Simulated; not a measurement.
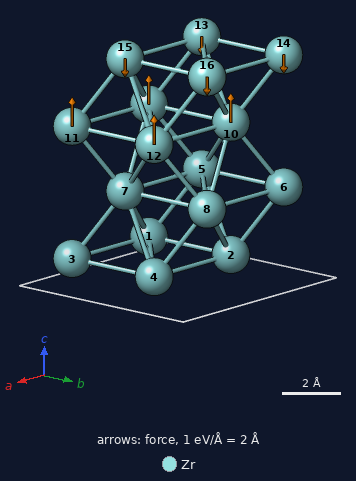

Starting geometry of a slab of composition Zr (cut from the P6_3/mmc phase) with the computed forces as orange arrows. A ball-and-stick model of the cell of the calculation, outlined in the plane, without the vacuum, seen from a free direction.

Case: clean slab, lower planes held. The slab is the (0 0 1) face of Zr. 8 atoms are held fixed.

These are results of DFT PBE+D3(BJ), scalar-relativistic, plane waves, PAW, not measurements.

Input
```yaml
crystal:
  lattice:
    - [6.3710095761, 0.0, 0.0]
    - [-3.185504788, 5.5174561406, 0.0]
    - [0.0, 0.0, 23.6651285401]
  atoms:
    - { symbol: Zr, position: [0.3333333333, 0.1666666667, 0.3380501393] }
    - { symbol: Zr, position: [0.3333333333, 0.6666666667, 0.3380501393] }
    - { symbol: Zr, position: [0.8333333333, 0.1666666667, 0.3380501393] }
    - { symbol: Zr, position: [0.8333333333, 0.6666666667, 0.3380501393] }
    - { symbol: Zr, position: [0.1666666667, 0.3333333333, 0.4460167131] }
    - { symbol: Zr, position: [0.1666666667, 0.8333333333, 0.4460167131] }
    - { symbol: Zr, position: [0.6666666667, 0.3333333333, 0.4460167131] }
    - { symbol: Zr, position: [0.6666666667, 0.8333333333, 0.4460167131] }
    - { symbol: Zr, position: [0.3333333333, 0.1666666667, 0.5539832869] }
    - { symbol: Zr, position: [0.3333333333, 0.6666666667, 0.5539832869] }
    - { symbol: Zr, position: [0.8333333333, 0.1666666667, 0.5539832869] }
    - { symbol: Zr, position: [0.8333333333, 0.6666666667, 0.5539832869] }
    - { symbol: Zr, position: [0.1666666667, 0.3333333333, 0.6619498607] }
    - { symbol: Zr, position: [0.1666666667, 0.8333333333, 0.6619498607] }
    - { symbol: Zr, position: [0.6666666667, 0.3333333333, 0.6619498607] }
    - { symbol: Zr, position: [0.6666666667, 0.8333333333, 0.6619498607] }
basis:
  ecutwfc: 420
kpoints:
  mp_grid: { grid: [4, 4, 1] }
hamiltonian:
  xc: pbe
  dispersion: d3bj
scf:
  occupations: { method: gaussian, width: 0.1 }
output:
  forces: true
  eigenvalues: true
  write_density: true
  write_potential: true
  elf: true
  volumetric_format: npy
relax:
  adjacent_minimum: "off"
  f_tol: 0.03
  max_steps: 70
  constraints: [{ sites: [0, 1, 2, 3, 4, 5, 6, 7] }]
efield:
  axis: 3
  dipole_correction: true
  ramp_width: 0.04
```

Command:
```bash
dft run input.yaml --threads 4 --pin off --max-ram 10240MiB --backend cpu --events-out ev --progress --plain --runs-dir out
```

**Is this structure relaxed? If not, where do the atoms go?**

It isn't relaxed: the largest force vector, on Zr atoms, is 0.58 eV/Å. The atoms end up moving mostly along the starting forces (cosine between the two patterns 0.99). After 3 geometry steps the energy has fallen by 0.126 eV per cell of the calculation. The largest force component left free by the constraints goes from 0.58 to 0.0039 eV/Å. The largest moves, 0.079 Å, are those of Zr9, Zr10, Zr11 and Zr12. Zr9 goes along the normal (+c). The cell stays as it was. Some distances before and after: Zr10–Zr13 3.148 → 3.056 Å, Zr5–Zr10 3.148 → 3.213 Å.

A run of the PBE+D3(BJ) relaxation behind this (16 atoms in its input) took 69 s (wall time) on 4 threads of Intel Xeon at 2.7 GHz, with a peak memory of 1.8 GiB. The host was shared, and the program was a development build.
